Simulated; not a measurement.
System: Al₂O₃, space group R-3c (No. 167).

The given structure:
```
CELL_PARAMETERS angstrom
2.37957 1.37385 4.33164
-2.37957 1.37385 4.33164
0.00000 -2.74769 4.33164
ATOMIC_POSITIONS crystal
Al 0.85192 0.85192 0.85192
Al 0.64808 0.64808 0.64808
Al 0.14808 0.14808 0.14808
Al 0.35192 0.35192 0.35192
O 0.05639 0.44361 0.75000
O 0.75000 0.05639 0.44361
O 0.44361 0.75000 0.05639
O 0.94361 0.55639 0.25000
O 0.25000 0.94361 0.55639
O 0.55639 0.25000 0.94361
```

Displacement pattern for amplitude 1 (x, y, z for each atom, in the order of the cell):
```
atom      x      y      z
 Al1  -0.10  -0.13   0.00
 Al2  -0.10   0.13   0.00
 Al3   0.10   0.13   0.00
 Al4   0.10  -0.13   0.00
  O5   0.40   0.00   0.00
  O6  -0.56  -0.55  -0.62
  O7  -0.56   0.55   0.62
  O8  -0.40   0.00   0.00
  O9   0.56   0.55   0.62
 O10   0.56  -0.55  -0.62
```

Computed with an electronic-structure code: a normal mode of the cell frozen into a crystal at growing amplitude, by plane-wave density functional theory with PAW datasets, free energies less that of the undisturbed cell; scalar-relativistic. Level: r2SCAN, no spin polarisation.

- wave cutoff: 500 eV
- k mesh: 6×6×6
- occupations: Gaussian
- smearing width: 0.05 eV
- k shift: (0, 0, 0) (mesh steps)
- start: relaxed

What does the calculation give for the energy change and force along the mode against mode amplitude? The mode amplitude takes the values −0.3000, −0.2250, −0.1500, −0.0750, 0.0000, 0.0750, 0.1500, 0.2250, 0.2625, 0.3000 Å.

The energy rises on both sides of the starting structure, which is therefore the lowest of these points. The energy change is 8113.1 meV/cell at mode amplitude −0.3000 Å and 7109.1 meV/cell at 0.3000 Å; the lowest computed point is at mode amplitude 0.0000 Å (0.0 meV/cell), in a single well. The force along the mode falls from 63 eV/Å at mode amplitude −0.3000 Å to −51 eV/Å at 0.3000 Å, and changes sign near 0.000 Å. The harmonic force constant k (E = k x²/2 near the start) is 149 eV/Å². The phonon wavenumber is 751 cm⁻¹.

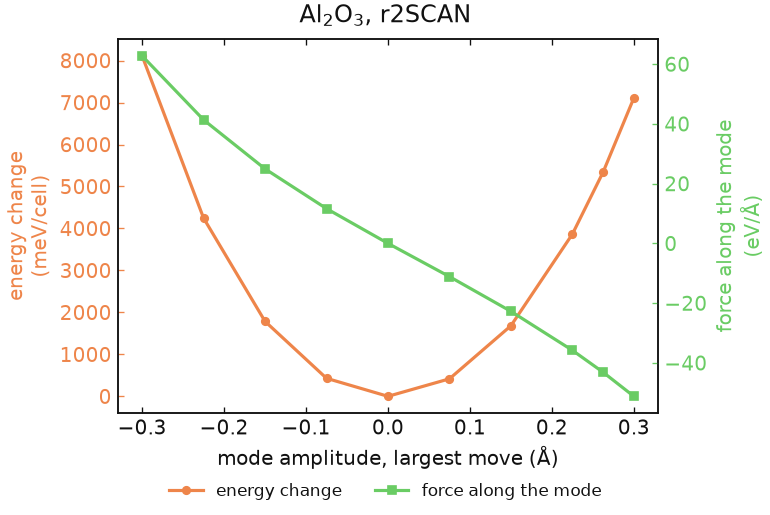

Timing: 10 of the runs behind this (r2SCAN single point; inputs of 10 atoms) took 3.2 to 6.3 s of wall time each (median 5.2 s), on 2 threads of AMD EPYC 9R45 (Zen 5). Launch command: `dft run input.yaml --threads 2 --pin off --max-ram 5120MiB --backend cpu --events-out ev --progress --plain --runs-dir out`. The hosts were shared with other jobs. The program was a development build.
